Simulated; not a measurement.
Given this structure:

```
CELL_PARAMETERS angstrom
3.59830 0.00000 0.00000
-1.79915 3.11622 0.00000
0.00000 0.00000 5.49400
ATOMIC_POSITIONS crystal
Sn 0.00000 0.00000 0.00000
S 0.66667 0.33333 0.26390
S 0.39586 0.66667 0.73610
```

What does this file describe?

The structure is one of SnS₂. Space group: P1, with no symmetry beyond the lattice. It is a distorted form of a primitive hexagonal structure, space group P-3m1 (No. 164) within 0.45 Å: cadmium iodide (CdI₂, 1T) type. Cell content 1 Sn, 2 S; Z = 1. The polyhedra are SnS6 octahedra; they share edges. Sn sits among six S in a distorted octahedral arrangement at 2.38 to 2.70 Å. S bonds to three Sn in a trigonal pyramidal arrangement at 2.38 to 2.70 Å. The contacts within bonding distance build SnS2 layers parallel to (001).

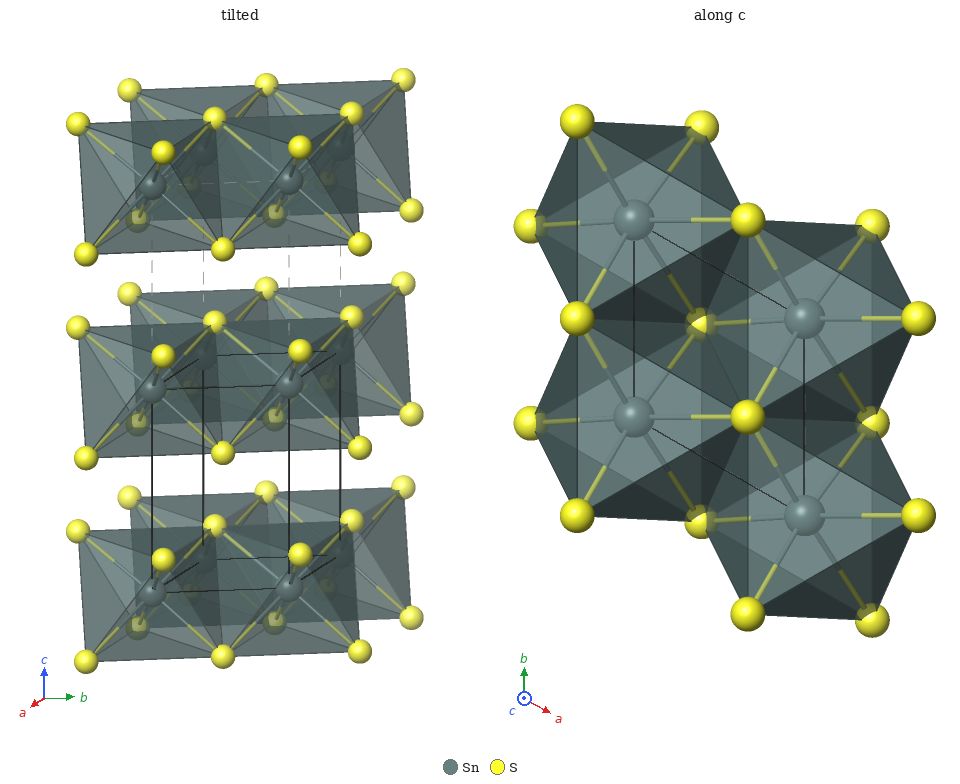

Polyhedral drawing of the structure, looking slightly off an axis and along the c axis. A 1×1×2 array of cells is drawn; the unit cell has the solid edges. Some atoms of the next cells are drawn as well.

Provenance: a measured structure from the Crystallography Open Database. The cell was then strained or its atoms displaced on purpose. A calculation with the program used it as input.

At this level of theory the cell isn't at rest (compressed, at 10 GPa and force components up to 1.2 eV/Å), so its distances can differ from those at equilibrium, the more so the softer the solid.

The PBE single point behind this (3 atoms in its input) needed 31 s (wall time) on one thread (processor not recorded). Command: `dft run input.yaml --threads 1 --pin off --max-ram 1331MiB --backend cpu --events-out ev --progress --plain --runs-dir out`. The program was a development build.
